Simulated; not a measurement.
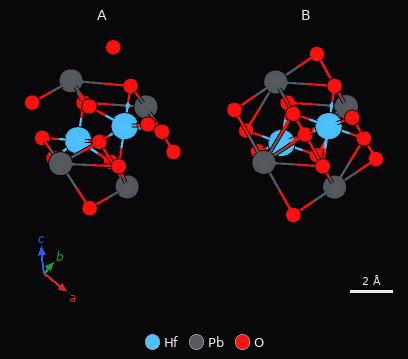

Two geometries of a defect cell of composition Hf4Pb4O11 (cell charge +2), drawn at one scale. One is the start of a relaxation, the other its converged end. Style: ball-and-stick. Shown: the atoms within 4.2 Å of the atom that moves most (axes of the cell of the calculation), slightly off an axis.

All numbers below come from DFT PBEsol, scalar-relativistic, plane waves, PAW. Settings: plane-wave cutoff 420 eV; k-point mesh 4 × 4 × 4; occupations gaussian; smearing width 0.05 eV; no spin polarisation; atoms relaxed in a fixed cell; force threshold 0.02 eV/Å; at most 50 steps.

Which geometry has the lower energy?

Answer. Structure A is the relaxed one. Case: O vacancy, atoms relaxed. After 7 accepted moves (8 points after the start) the energy has fallen by 1.880 eV per cell of the calculation. The largest force component goes from 3.5 to 0.0071 eV/Å. The line search rejected the trial step at point 5 of the run, counted from 0. The largest moves, 0.36 Å, are those of O atoms. Largest moves by element: O 0.36 Å, Pb 0.17 Å, Hf 0.14 Å. The lattice vectors keep their values. Some distances before and after: O–Pb 2.912 → 3.262 Å, O–Pb 2.912 → 2.578 Å, O–Pb 2.912 → 3.085 Å, Hf–O 2.059 → 1.924 Å. Among the angles between lasting bonds that change: O–Hf–O 180.0° → 152.2°, Hf–O–Hf 180.0° → 156.5°, O–Hf–O 180.0° → 160.8°.

Limits of the set-up: the periodic images lie only 7.1 Å apart, so the values are limited by the cell's size; the cell is charged, on a uniform background, and energies carry no finite-size correction.

Time and hardware: the PBEsol relaxation behind this (19 atoms in its input) took 47 s on 4 threads of AMD EPYC 9R45 (Zen 5), with a peak memory of 1.3 GiB. Launch command: `dft run input.yaml --threads 4 --pin off --max-ram 9216MiB --backend cpu --events-out ev --progress --plain --runs-dir out`. The host was shared, and the program was a development build.
